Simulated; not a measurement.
Start from this file.

Space group R3m:H (No. 160). a = 4.480 Å, b = 4.480 Å, c = 21.975 Å, α = 90.00°, β = 90.00°, γ = 120.00°
| atom | site | symmetry | x | y | z |
| --- | --- | --- | --- | --- | --- |
| In | 3a | 3m | 0.0000 | 0.0000 | 0.0049 |
| In | 3a | 3m | 0.3333 | 0.6667 | 0.1620 |
| Sb | 3a | 3m | 0.3333 | 0.6667 | 0.2911 |
| As | 3a | 3m | 0.0000 | 0.0000 | 0.1253 |

**Work out the structure from the coordinates.**

Composition: In$_{2}$SbAs. Space group: R3m (No. 160). Lattice: rhombohedral (trigonal R). Atoms per cell: 12 (6 In, 3 Sb, 3 As). Each Sb atom is coordinated by four In in a tetrahedral arrangement at 2.79 to 2.84 Å. Each As atom has four In in a tetrahedral arrangement at 2.65 to 2.71 Å around it. In takes two kinds of site: 3a with three Sb and one As in a tetrahedral arrangement (2.79 Å to Sb, 2.65 Å to As); 3a with three As and one Sb in a tetrahedral arrangement (2.71 Å to As, 2.84 Å to Sb). The bonds build a three-dimensional framework.

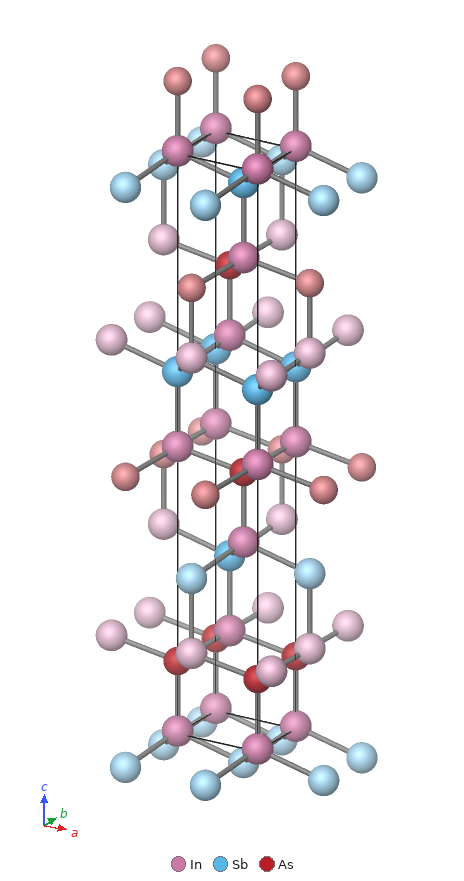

Ball-and-stick representation of a periodic structure, projected slightly off an axis. The edges of the conventional unit cell are marked. Atoms outside the box are added where they are bonded to one inside, in fainter colours.

The structure was taken from a structure listed in the Materials Project. Earlier steps of the study, as a rule a relaxation of our own, may have changed the cell and positions, so they can lie some per cent off the listed ones. It went into a calculation with the program.

A run of the r2SCAN single point behind this (12 atoms in its input) took 7.4 min of wall time on one thread of Intel Xeon at 2.5 GHz (Skylake/Cascade Lake), with a peak memory of 2.1 GiB. Command: `dft run input.yaml --threads 1 --pin off --max-ram 2560MiB --backend cpu --events-out ev --progress --plain --runs-dir out`. The host was shared, and the program was a development build.
